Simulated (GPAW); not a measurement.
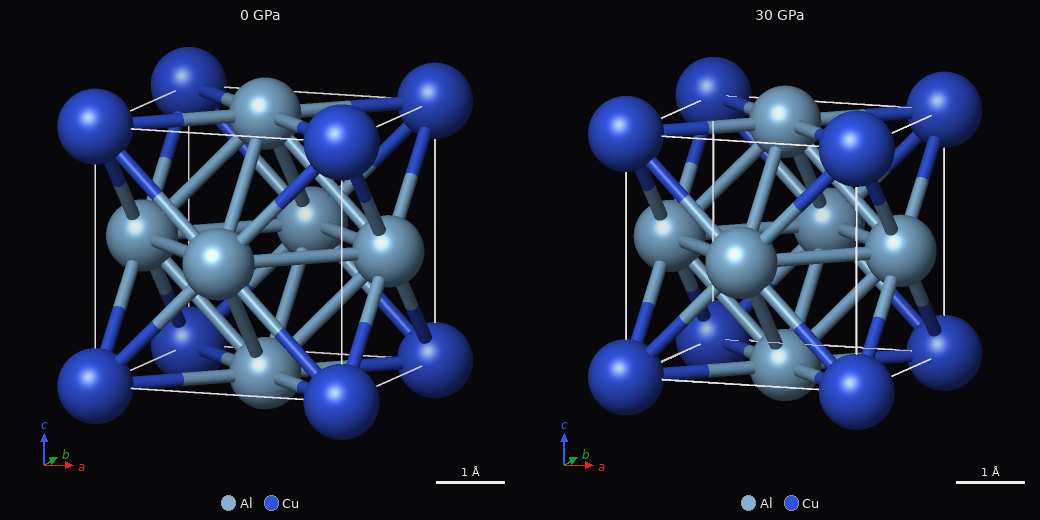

Al₃Cu, Cu₃Au (L1₂) type, space group Pm-3m (No. 221), relaxed (cell and atoms) under a series of hydrostatic pressures; the conventional cell is drawn at the lowest and the highest, to one scale (sticks follow a distance rule). The start was a structure listed in the Materials Project. It needn't be the stable form of this composition.

Alike in all runs: GPAW 26.7.0; functional PBEsol; potentials PAW data sets generated in the run's folder for this functional; cutoff 600 eV; k mesh 7 × 7 × 7 on the run's cell of 4 atoms; occupations fermi-dirac, width 0.05 eV; no spin polarisation; no spin-orbit coupling.

```tsv
pressure (GPa)	volume (Å³/atom)	a (Å)
0.1	14.782	3.896
2.2	?	?
5.0	14.146	3.839
9.9	13.631	3.792
19.9	12.808	3.714
30.0	12.169	3.651
```

Fit a third-order Birch-Murnaghan equation to the rows given and use it to fill in the volume that is left out.

The fit gives V0 = 14.79 Å³/atom, B0 = 102 GPa and B0′ = 4.2, which puts the volume at 2.2 GPa at 14.49 Å³/atom. The run gave volume 14.487 Å³/atom; a 3.870 Å.

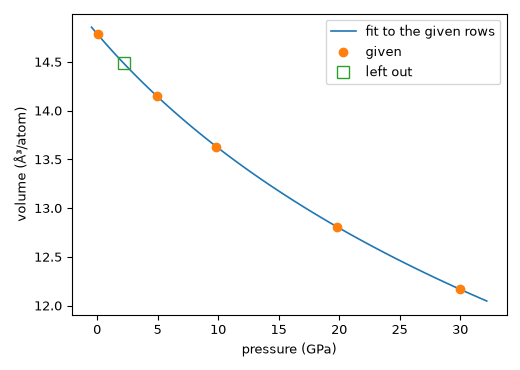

Volume against pressure, with the fit. The structure was kept in its own symmetry, so a change to another phase within this range wouldn't be seen.

Caveat: the grids may change between steps.

Cost: 6 timed runs behind this (PBEsol cell relaxation; inputs of 4 atoms) needed 65 s to 1.8 min of wall time each (median 86 s), on one thread of Intel Xeon Platinum 8259CL (Skylake/Cascade Lake). The hosts were shared, so the times are rough.
